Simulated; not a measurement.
AlGaP2 (space group P-4m2, No. 115): the input geometry of an electronic-structure calculation (not necessarily at equilibrium).

```cif
data_structure
_symmetry_space_group_name_H-M 'P-4m2'
_symmetry_Int_Tables_number 115
_cell_length_a 3.8655
_cell_length_b 3.8655
_cell_length_c 5.4556
_cell_angle_alpha 90.000
_cell_angle_beta 90.000
_cell_angle_gamma 90.000
_cell_volume 81.52
loop_
_atom_site_label
_atom_site_type_symbol
_atom_site_symmetry_multiplicity
_atom_site_Wyckoff_symbol
_atom_site_fract_x
_atom_site_fract_y
_atom_site_fract_z
_atom_site_occupancy
Al1 Al 1 c 0.50000 0.50000 0.50000 1
Ga1 Ga 1 a 0.00000 0.00000 0.00000 1
P1 P 2 g 0.00000 0.50000 0.25039 1
```

Bonds are taken as Al–P below 2.7 Å and Ga–P below 2.7 Å. Simplification: prune 0- and 1-connected atoms, fold 2-connected ones into links.

Derive the underlying net.

The result is a uninodal 4-connected, three-periodic net: Al, Ga and P are 4-connected nodes. It is the dia net, known from diamond, zinc blende and cristobalite. It is a single net, without interpenetration.

```json
{"node": "Al, Ga and P", "links": "4", "point symbol": "6^6", "coordination sequence": "4 12 24 42"}
```

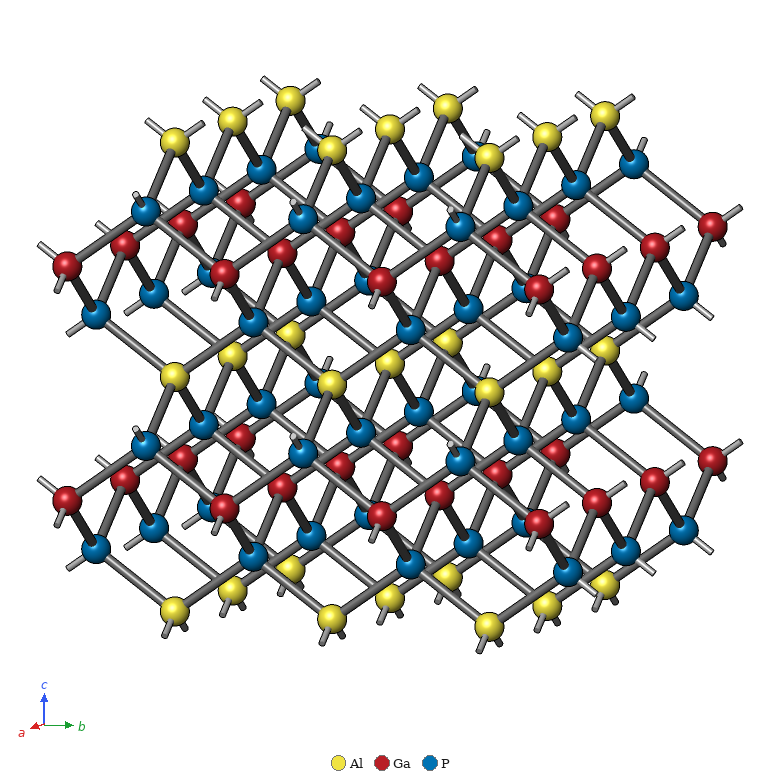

Nodes are coloured by element. Short stubs are edges that leave the cut-out.

Cost: a run of the PBEsol single point behind this (4 atoms in its input) needed 7.2 s (wall time) on 2 threads of Intel Xeon Platinum 8259CL (Skylake/Cascade Lake), with a peak memory of 0.46 GiB. The command was `dft run input.yaml --threads 2 --pin off --max-ram 5120MiB --backend cpu --events-out ev --progress --plain --runs-dir out`. The host was shared, so the time is rough. The program was a development build.
